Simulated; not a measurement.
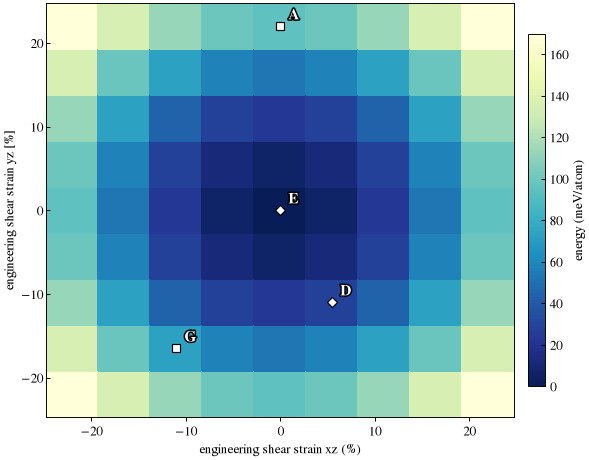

Ba (Fm-3m, No. 225; 1 atom in the cell). The energy is mapped over two homogeneous strains (x, y and z along the cube axes). The first coordinate is: engineering shear strain xz; the second: engineering shear strain yz. Nothing is relaxed (symmetry fixes all fractional coordinates). Grid: 9 × 9 points; 15 points were computed and 66 follow by symmetry. Points are written as (first, second). Energies: meV/atom, counted from the lowest grid point. Method: DFT PBE, scalar-relativistic, plane waves, PAW. Settings: cutoff 420 eV, k-mesh 12×12×12, gaussian smearing 0.15 eV, no spin polarisation.

In the figure: one coloured cell a grid point, lettered points.

> Which space group has the cell at each letter?

A: Immm; D: P-1; E: Fm-3m; G: P-1.

> Rank the lettered points by energy, lowest first.

E (0 meV/atom), D (28 meV/atom), G (72 meV/atom), A (95 meV/atom).

> What kind of point is each of D, E, G: minimum, saddle, maximum or slope?

D: on a slope; E: minimum; G: on a slope. (In these two coordinates alone; a stationary point may lie a little off the grid point.)

Cost: the run behind this needed 5.2 min of wall time on one thread of AMD EPYC 7R43 (Zen 3). The command was `dft run input.yaml --threads 1 --pin off --max-ram 2048MiB --backend cpu --events-out ev --progress --plain --runs-dir out`. The host was shared, so the time is rough. The program was a development build.
